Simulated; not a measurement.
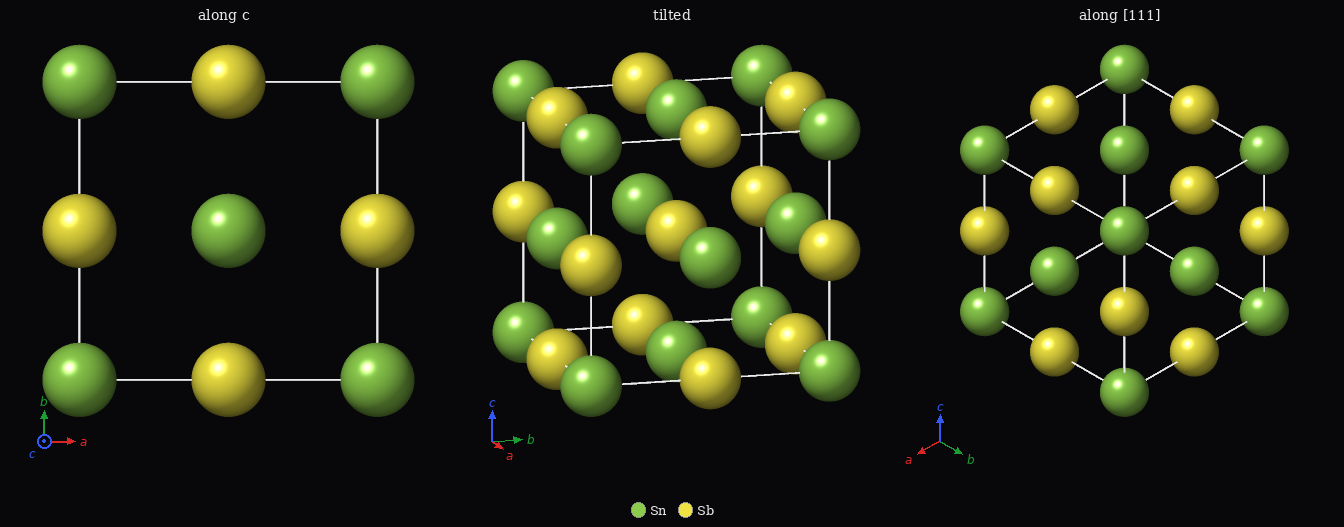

An orthographic spheres-only view of the structure, along the c axis, slightly off an axis and along [111]. Thin lines show the conventional unit cell, with boundary atoms drawn in all their periodic places.

The cell measures a = 6.151 Å, b = 6.151 Å, c = 6.151 Å, α = 90.00°, β = 90.00°, γ = 90.00°.

**Count the atoms and give the formula.**

SnSb. The cell holds 4 Sn, 4 Sb, counting shared atoms by their share.

**What are the crystal system and the lattice centring?**

Face-centred cubic.

**What space-group symmetry does the structure have?**

Fm-3m (No. 225), with Sn on 4a and Sb on 4b.

**Which known structure type is this?**

Rock salt (NaCl type).

Note that this is a structure as deposited in the Crystallography Open Database, scaled to 101.0 % of the listed volume, and that it hasn't been relaxed. The program was used for an electronic-structure calculation on it.

The run behind this (2 atoms in its input) took 18 s (wall time) on one thread (processor not recorded). The program was a development build.
